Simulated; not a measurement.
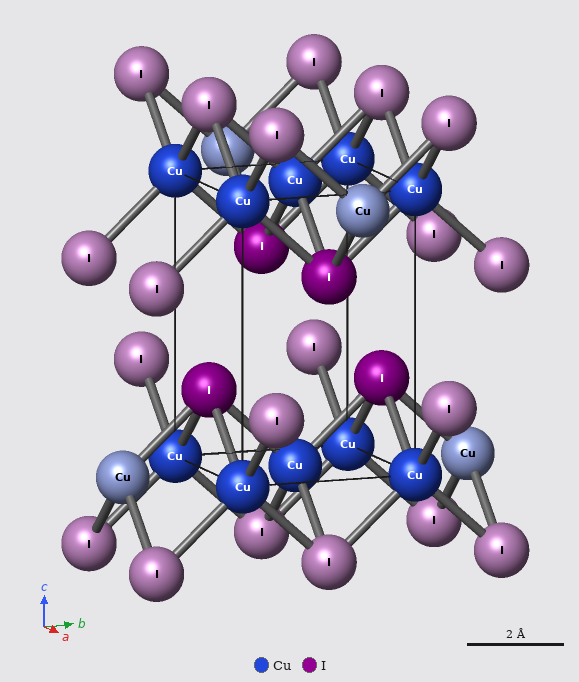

Shown here is a ball-and-stick view of the crystal, taken slightly off an axis. One conventional unit cell is outlined, and atoms on its boundary appear in each equivalent place. Bonds that leave the box are completed with the atoms at their other ends, in fainter colours.

CuI, space group P4/nmm (No. 129), a = 3.886 Å, b = 3.886 Å, c = 6.080 Å, α = 90.00°, β = 90.00°, γ = 90.00°. Source of the structure: a structure listed in the Materials Project. The cell was then strained or its atoms displaced on purpose. The program was used for an electronic-structure calculation on it.

This one geometry was computed with an electronic-structure code (DFT, plane waves, PAW) at three levels of theory: PBE, HSE06 and r2SCAN.

> How does the band gap change with the level of theory?

PBE: a gap of 1.57 eV, direct; r2SCAN: a gap of 2.10 eV, direct; HSE06: a gap of 2.85 eV, direct.

> Collect the results in a table.

| level | cutoff (eV) | k-mesh of the run's cell | gap (eV) | pressure (GPa) |
| --- | --- | --- | --- | --- |
| PBE | 420 | 6×6×4 | 1.57 | 6.9 |
| HSE06 | 420 | 4×4×4 | 2.85 | 7.1 |
| r2SCAN | 500 | 6×6×4 | 2.10 | 5.9 |

Gaps are taken on the k-mesh, the band path or extra points of each run.

Wall times with 4 atoms in the input: PBE single point, 2.8 s; r2SCAN single point, 5.2 s; HSE06 single point, 67 s. They ran on 4 threads of Intel Xeon Platinum 8259CL (Skylake/Cascade Lake). Each time covers all that its run computed. The hosts were shared, and the program was a development build.
